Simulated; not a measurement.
# What a change does: geometry relaxation on GaSb

System: GaSb (F-43m, 2 atoms in the cell).
Method of run A: Kohn-Sham DFT of a periodic cell, HSE06, built-in PAW, no spin polarisation.

The structure derives from an entry of the Crystallography Open Database. Text and figures count atoms from 1; the logs count them from 0 in places.

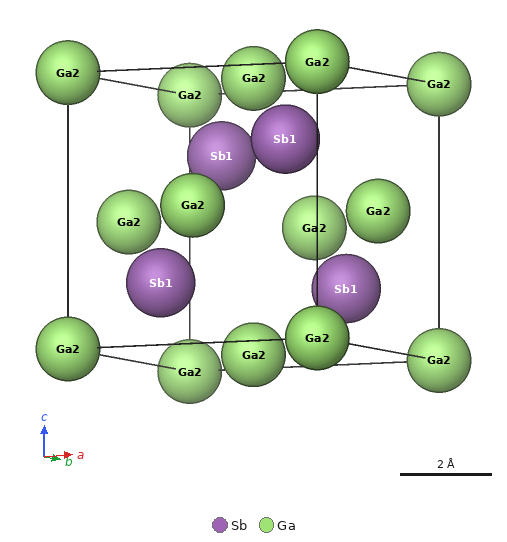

The input geometry (spheres-only view of the cell 4 times as large as that of the calculation, set on its symmetry axes, seen at an oblique angle; atoms are numbered from 1 in the order of the input).

### Input file, run A
```yaml
crystal:
  lattice:
    - [0.0, 3.059, 3.059]
    - [3.059, 0.0, 3.059]
    - [3.059, 3.059, 0.0]
  atoms:
    - { symbol: Sb, position: [0.75, 0.75, 0.75] }
    - { symbol: Ga, position: [0.0, 0.0, 0.0] }
hamiltonian:
  xc: hse06
  pseudopotentials: { kind: paw }
kpoints:
  mp_grid: { grid: [4, 4, 4] }
scf:
  occupations: { method: fermi_dirac, width: 0.05 }
output:
  forces: true
  stress: true
relax:
  f_tol: 0.01
  max_steps: 40
  cell: { stress_tol: 0.05 }
```

Command:
```bash
dft run input.yaml --threads 2 --pin off --max-ram 5632MiB --backend cpu --events-out ev --progress --plain --runs-dir out
```

Hardware: 2 threads of Intel Xeon @ 2.70GHz, 189 GiB of memory available, shared host.

### Output, shortened to warnings, some set-up lines, iterations and results (run A)
```
Basis set: ecut = 420 eV, 1139 PW (Γ), exchange–correlation on 60×60×60 points (8 copies of the dense FFT grid, shifted against one another)
Symmetry: 24 space group operations
k-points: 8 of 64 (time reversal used)
Initial density: superposition of atomic densities (neutral atoms: chi_scale 0, normalization atom), corrected by the library's trained network
[...]
SCF iter   1: F=—  HF=-10267.627143 eV  |F-HF|=—  |Δ(HF+E_count)|=         —  Δρ=1.34e-3  dr2=5.65e-4  ethr=1.77e-3  ⟨swp⟩=6.0  Hψ=549  notcnv=0
SCF iter   2: F=—  HF=-10267.627883 eV  |F-HF|=—  |Δ(HF+E_count)|=   7.40e-4  Δρ=4.83e-4  dr2=8.39e-5  ethr=2.02e-6  ⟨swp⟩=4.0  Hψ=442  notcnv=0
SCF iter   3: F=—  HF=-10267.627948 eV  |F-HF|=—  |Δ(HF+E_count)|=   6.49e-5  Δρ=2.58e-4  dr2=2.32e-5  ethr=3.00e-7  ⟨swp⟩=4.0  Hψ=367  notcnv=0
SCF iter   4: F=—  HF=-10267.627947 eV  |F-HF|=—  |Δ(HF+E_count)|=   6.51e-7  Δρ=3.42e-5  dr2=5.13e-7  ethr=1.83e-9  ⟨swp⟩=2.9  Hψ=640  notcnv=0
SCF iter   5: F=—  HF=-10267.627948 eV  |F-HF|=—  |Δ(HF+E_count)|=   7.41e-7  Δρ=1.10e-5  dr2=5.66e-8  ethr=1.83e-9  ⟨swp⟩=3.0  Hψ=292  notcnv=0
[... 69 lines ...]
SCF 12 converged in 4 iterations: F = -10272.511376 eV  dr2 = 4.86e-12
SCF iter   1: F=—  HF=-10272.511376 eV  |F-HF|=—  |Δ(HF+E_count)|=         —  Δρ=1.21e-7  dr2=5.89e-12  ethr=1.00e-12  ⟨swp⟩=12.5  Hψ=533  notcnv=0
SCF iter   2: F=-10272.511376 eV  HF=-10272.511376 eV  |F-HF|=7.28e-12  |Δ(HF+E_count)|=  1.46e-11  Δρ=3.09e-8  dr2=2.42e-13  ethr=1.00e-12  ⟨swp⟩=2.6  Hψ=262  notcnv=0
SCF 13 converged in 2 iterations: F = -10272.511376 eV  dr2 = 2.42e-13
relax step   4: F+E_penalty+E_count = -10272.51137630 eV  Δ(F+E_penalty+E_count) = -2.496e-4 eV  max|allowed force component| = 3.932e-17 eV/Å  Δτ_max = 0.0000 Å  P = -0.011 …
basis re-selected at this cell: Δ(F+E_penalty+E_count) = -2.496e-4 eV, ΔP = -0.002 GPa vs the last step (what re-selecting the basis moved, of the pressure what is left beyond the Pulay correction that the steps carried, after the strain that the cell walked since its last selection, with what the …
hybrid SCF converged: 3 outer / 12 inner (+0 warm-up), last move |dexx| = 8.53e-14 eV, tail = 5.61e-13 eV
Stability not checked: this state was not tested for a lower state beside it, because the functional holds exact exchange (a hybrid, or Hartree-Fock), whose exchange loop this test does not read (fock_operator; see scf.lower_state_search)
Free energy (F): -10272.511376 eV
Frozen-core exchange: fock
Harris-Foulkes:  -10272.511376 eV  (|F-HF|=7.28e-12)
Internal energy: -10272.511353 eV  (E = F + TS)
E sigma→0 (E₀):  -10272.511365 eV
Entropy (-TS):   -0.000023 eV (-0.011 meV/atom)
Fermi energy:    7.598254 eV
--- Per-component energies (eV) ---
  E_band       = -326.860593
  E_kinetic    = 321.880341
  E_local      = -3937.944551  (includes V_loc(G=0)·N_el)
  E_nonlocal   = 789.009937
  E_hartree    = 1816.729267
  E_xc         = -166.070646
  E_vxc        = -123.337687  (∫ρ·V_xc dr)
  E_exx        = -88.686103  (= α·E_x^exact, valence–valence)
  E_paw        = -6525.616283  (= ΣΔE_a)
  E_vpaw       = -832.554820  (= ΣTr[D̂ρ^β])
  E_aug_tail   = -0.000133  (compensation charges beyond the density's cutoff)
  E_ewald      = -2481.950739
  E_core_change = 0.137557  (= ΣΔE_core)
  E_smearing   = -0.000023  (= −TS)
  E_closure    = -0.000000  (closes the sum)
  Σ components = -10272.511376   (vs F -10272.511376, Δ=0.00e0)
--- Forces (eV/Å), atoms counted from 1 ---
  atom   1  Sb     0.00000000    -0.00000000    -0.00000000
  atom   2  Ga    -0.00000000    -0.00000000     0.00000000
  max |Σ_I F_I| component: 4.39e-17 eV/Å
--- Stress (GPa, compression-positive) ---
       -0.010732      -0.000000      -0.000000
       -0.000000      -0.010732       0.000000
       -0.000000       0.000000      -0.010732
  P = ⅓ Tr σ = -0.0107 GPa (-0.107 kbar)
  guard bands above this table: 2 of the run's 18 bands. The solve was not asked for them (output.publish_guard_bands: true or output.eigenvalues: true publishes all)
--- Relaxed structure (3 steps of the walk, 3 accepted, 1 SCFs on fresh bases) ---
[...]
```

For run B the input was changed thus:
```diff
-  xc: hse06
+  xc: hf
+  write_density: true
+  write_potential: true
+  elf: true
+  volumetric_format: npy
```

How does run B compare with run A?

The total energies belong to different methods, so their difference says nothing on which is more stable or more accurate. The gap on the mesh goes from 0.76 to 6.02 eV. The volume per atom goes from 29.04 to 30.26 Å³. The functional changes from HSE06 to hf. On the same kind of shared host run B took about 1.6 times as long.

### Output, shortened to warnings, some set-up lines, iterations and results (run B)
```
Basis set: ecut = 420 eV, 1139 PW (Γ)
Symmetry: 24 space group operations
k-points: 8 of 64 (time reversal used)
Initial density: superposition of atomic densities (neutral atoms: chi_scale 0, normalization atom), corrected by the library's trained network
[...]
SCF iter   1: F=—  HF=-10151.793817 eV  |F-HF|=—  |Δ(HF+E_count)|=         —  Δρ=5.99e-3  dr2=9.51e-3  ethr=1.77e-3  ⟨swp⟩=6.6  Hψ=601  notcnv=0
SCF iter   2: F=—  HF=-10151.787590 eV  |F-HF|=—  |Δ(HF+E_count)|=   6.23e-3  Δρ=1.41e-3  dr2=1.31e-3  ethr=3.40e-5  ⟨swp⟩=4.0  Hψ=436  notcnv=0
SCF iter   3: F=—  HF=-10151.787129 eV  |F-HF|=—  |Δ(HF+E_count)|=   4.61e-4  Δρ=7.60e-4  dr2=2.38e-4  ethr=4.70e-6  ⟨swp⟩=4.0  Hψ=376  notcnv=0
SCF iter   4: F=—  HF=-10151.787121 eV  |F-HF|=—  |Δ(HF+E_count)|=   7.68e-6  Δρ=3.97e-4  dr2=5.08e-5  ethr=8.50e-7  ⟨swp⟩=3.1  Hψ=293  notcnv=0
SCF iter   5: F=—  HF=-10151.787122 eV  |F-HF|=—  |Δ(HF+E_count)|=   5.01e-7  Δρ=7.72e-5  dr2=2.52e-6  ethr=9.04e-9  ⟨swp⟩=3.9  Hψ=638  notcnv=0
[... 132 lines ...]
SCF iter   2: F=—  HF=-10169.144935 eV  |F-HF|=—  |Δ(HF+E_count)|=  6.91e-11  Δρ=3.18e-7  dr2=4.30e-11  ethr=1.00e-12  ⟨swp⟩=4.0  Hψ=323  notcnv=0
SCF iter   3: F=—  HF=-10169.144935 eV  |F-HF|=—  |Δ(HF+E_count)|=  6.91e-11  Δρ=1.25e-7  dr2=2.87e-11  ethr=1.00e-12  ⟨swp⟩=4.2  Hψ=351  notcnv=0
SCF iter   4: F=-10169.144935 eV  HF=-10169.144935 eV  |F-HF|=1.82e-11  |Δ(HF+E_count)|=  1.09e-11  Δρ=1.21e-7  dr2=5.87e-12  ethr=1.00e-12  ⟨swp⟩=3.9  Hψ=314  notcnv=0
SCF 25 converged in 4 iterations: F = -10169.144935 eV  dr2 = 5.87e-12
relax step   5: F+E_penalty+E_count = -10169.14493544 eV  Δ(F+E_penalty+E_count) = -2.825e-3 eV  max|allowed force component| = 4.742e-17 eV/Å  Δτ_max = 0.0000 Å  P = -0.001 …
basis re-selected at this cell: Δ(F+E_penalty+E_count) = -2.825e-3 eV, ΔP = -0.015 GPa vs the last step (what re-selecting the basis moved, of the pressure what is left beyond the Pulay correction that the steps carried, after the strain that the cell walked since its last selection, with what the …
hybrid SCF converged: 3 outer / 13 inner (+0 warm-up), last move |dexx| = 2.64e-10 eV, tail = 7.64e-11 eV
Stability not checked: this state was not tested for a lower state beside it, because the functional holds exact exchange (a hybrid, or Hartree-Fock), whose exchange loop this test does not read (fock_operator; see scf.lower_state_search)
Free energy (F): -10169.144935 eV
Frozen-core exchange: fock
Harris-Foulkes:  -10169.144935 eV  (|F-HF|=1.82e-11)
Internal energy: -10169.144935 eV  (E = F + TS)
E sigma→0 (E₀):  -10169.144935 eV
Fermi energy:    8.391628 eV
--- Per-component energies (eV) ---
  E_band       = -533.230402
  E_kinetic    = 319.312049
  E_local      = -3985.256813  (includes V_loc(G=0)·N_el)
  E_nonlocal   = 779.104679
  E_hartree    = 1849.666921
  E_xc         = 0.000000
  E_vxc        = 0.000000  (∫ρ·V_xc dr)
  E_exx        = -403.206974  (= α·E_x^exact, valence–valence)
  E_paw        = -6281.066373  (= ΣΔE_a)
  E_vpaw       = -539.310008  (= ΣTr[D̂ρ^β])
  E_aug_tail   = -0.000133  (compensation charges beyond the density's cutoff)
  E_ewald      = -2448.220431
  E_core_change = 0.522141  (= ΣΔE_core)
  E_smearing   = -0.000000  (= −TS)
  E_closure    = -0.000000  (closes the sum)
  Σ components = -10169.144935   (vs F -10169.144935, Δ=-3.64e-12)
--- Forces (eV/Å), atoms counted from 1 ---
  atom   1  Sb     0.00000000    -0.00000000    -0.00000000
  atom   2  Ga     0.00000000     0.00000000     0.00000000
  max |Σ_I F_I| component: 3.70e-17 eV/Å
--- Stress (GPa, compression-positive) ---
       -0.001343      -0.000000       0.000000
       -0.000000      -0.001343       0.000000
        0.000000       0.000000      -0.001343
  P = ⅓ Tr σ = -0.0013 GPa (-0.013 kbar)
  guard bands above this table: 2 of the run's 18 bands. The solve was not asked for them (output.publish_guard_bands: true or output.eigenvalues: true publishes all)
--- Relaxed structure (4 steps of the walk, 4 accepted, 1 SCFs on fresh bases) ---
[...]
```

### The two runs side by side

| quantity | run A | run B |
| --- | --- | --- |
| outcome | converged | converged |
| free energy per atom (eV) | −5136.2557 | −5084.5725 |
| gap on the mesh (eV) | 0.76 | 6.02 |
| pressure (GPa) | −0.01 | 0.00 |
| volume per atom (Å³) | 29.04 | 30.26 |
| largest force (eV/Å) | 0.000 | 0.000 |
| irreducible k-points | 8 | 8 |
| wall time (shared host) | 70 s | 1.9 min |

For run B: Points of doubt noted for this run: forces on files of another functional.
